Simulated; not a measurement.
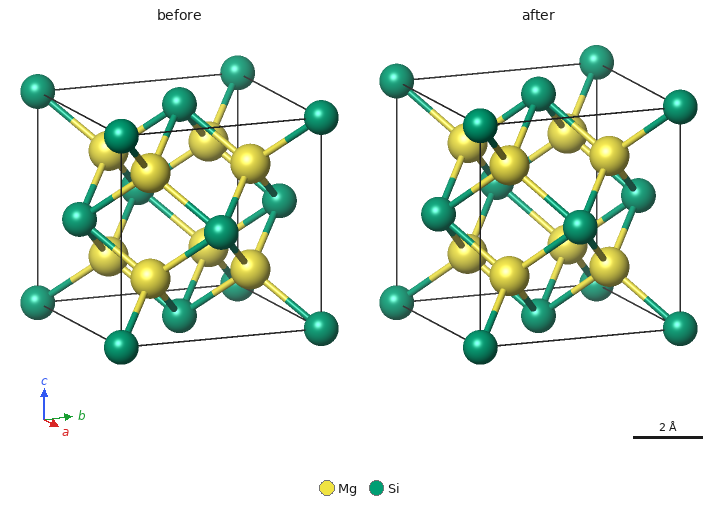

Left: crystalline Mg$_{2}$Si (built on the database structure type) at its r2SCAN-relaxed geometry. Right: the same structure after one change, at the same scale. The picture is a ball-and-stick view of the conventional cell (4 times the calculation's cell), seen slightly off an axis. Lengths and directions refer to the drawn axes.

These are results of DFT, PBE, plane waves, PAW, not measurements. (plane-wave cutoff 420 eV; k-point mesh 8 × 8 × 8; occupations fermi dirac; smearing width 0.02 eV; no spin polarisation)

### What distinguishes the right structure from the left one?

The cell is strained by +5.0 % along c and none across it (volume +5.0 %). The atoms were relaxed with r2SCAN under that strain, and this is a single point on that geometry.

### What does the change do?

Some distances before and after: Mg–Si 2.744 → 2.790 Å. The space group (tolerance 0.01 Å) goes from Fm-3m (No. 225) to I4/mmm (No. 139). It costs 13.6 meV per atom. Pressure: 0.7 GPa before, −1.8 GPa after. The principal stresses (compression positive) are −4.7 GPa along c and −0.3 GPa across it. All forces vanish by symmetry. The band gap: 0.20 eV before, 0.12 eV after.

Cost: of two timed runs behind this (PBE single point; inputs of 3 atoms), the shorter took 0.8 s of wall time and the longer 1.3 s, on 4 threads of Arm Neoverse V1. Launch command: `dft run input.yaml --threads 4 --pin off --max-ram 5529MiB --backend cpu --events-out ev --progress --plain --runs-dir out`. The hosts were shared with other jobs. The program was a development build.
